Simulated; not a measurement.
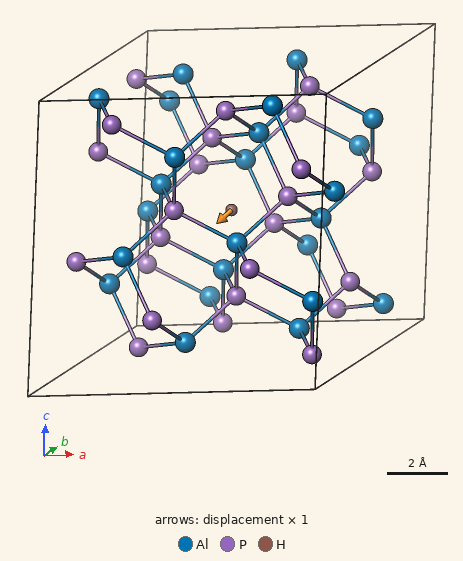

A relaxation of a defect cell of composition Al24P24H. The starting structure is drawn; orange arrows show the displacements, at their true length.

A ball-and-stick model of the cell of the calculation (origin shifted), seen slightly off an axis.

Case: H interstitial, charge +0, atoms relaxed at the host's cell.

Method: DFT PBE, scalar-relativistic, plane waves, PAW. Settings: plane-wave cutoff 420 eV; k-point mesh 2 × 2 × 2; occupations gaussian; smearing width 0.01 eV; mesh shifted by (0.5, 0.5, 0.5); collinear spin; atoms relaxed in a fixed cell; force threshold 0.025 eV/Å; at most 45 steps.

Question: Atoms of which element are displaced furthest, and by how much?

Answer: Hydrogen: up to 0.73 Å, against 0.07 Å for aluminium.

Question: What happened in the run?

Answer: After 5 geometry steps the energy has fallen by 88.7 meV per cell of the calculation. The largest force component goes from 0.25 to 0.0078 eV/Å. The largest move is that of the H atom, 0.73 Å along [−1 −1 −1]. Largest moves by element: H 0.73 Å, Al 0.07 Å, P 0.04 Å. The cell stays as it was. Some distances before and after: Al–P 2.382 → 2.412 Å. Among the angles between lasting bonds that change: Al–P–Al 109.4° → 104.6°, P–Al–P 109.4° → 111.9°, P–Al–P 109.4° → 107.1°.

Cost: a run of the PBE relaxation behind this (49 atoms in its input) took 3.8 min on 4 threads of Arm Neoverse V1, with a peak memory of 2.8 GiB. Command: `dft run input.yaml --threads 4 --pin off --max-ram 6144MiB --backend cpu --events-out ev --progress --plain --runs-dir out`. The machine was shared with other jobs. The program was a development build.
